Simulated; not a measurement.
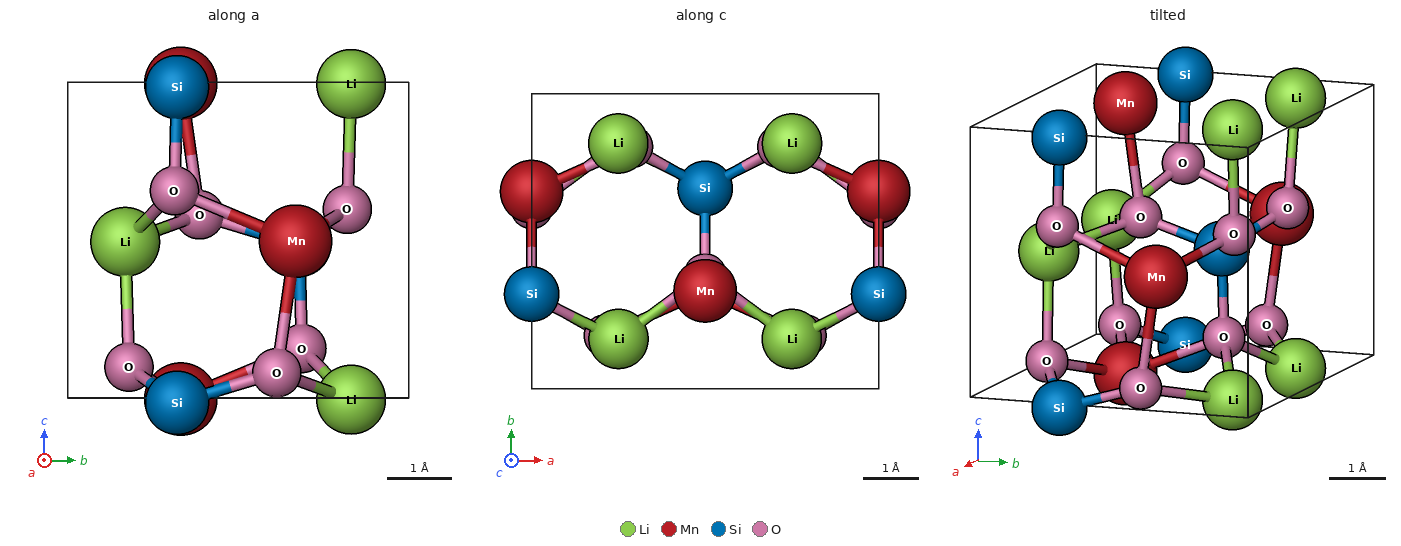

This ball-and-stick model is shown along the a axis, along the c axis and slightly off an axis. The frame is the conventional unit cell; atoms at its boundary are shown with their periodic copies.

The box has a = 6.313 Å, b = 5.368 Å, c = 4.968 Å, α = 90.00°, β = 90.00°, γ = 90.00°.

Determine the stoichiometry.

Li2MnSiO4. The cell holds 4 Li, 2 Mn, 2 Si, 8 O, counting shared atoms by their share.

Which of the 230 space groups is it?

Pmn2_1 (No. 31).

What does the coordination shell of O look like?

Each O has two Li, one Mn and one Si in a distorted tetrahedral arrangement (about 1.9 to 2.0 Å to Li, 2.1 Å to Mn, 1.6 Å to Si).

How far does the bonding extend?

With all bonds counted the structure is a three-dimensional framework. Leaving out the bonds to Li, what remains is MnSiO4 layers parallel to (010).

It goes back to a measured structure from the Crystallography Open Database. Earlier steps of the study, as a rule a relaxation of our own, may have changed the cell and positions, so they can lie some per cent off the listed ones. An electronic-structure calculation with the program was run on it.

Timing: the run behind this (16 atoms in its input) needed 1.7 min of wall time on 2 threads of Arm Neoverse V1, with a peak memory of 1.1 GiB. Launch command: `dft run input.yaml --threads 2 --pin off --max-ram 5120MiB --backend cpu --events-out ev --progress --plain --runs-dir out`. The host was shared, and the program was a development build.
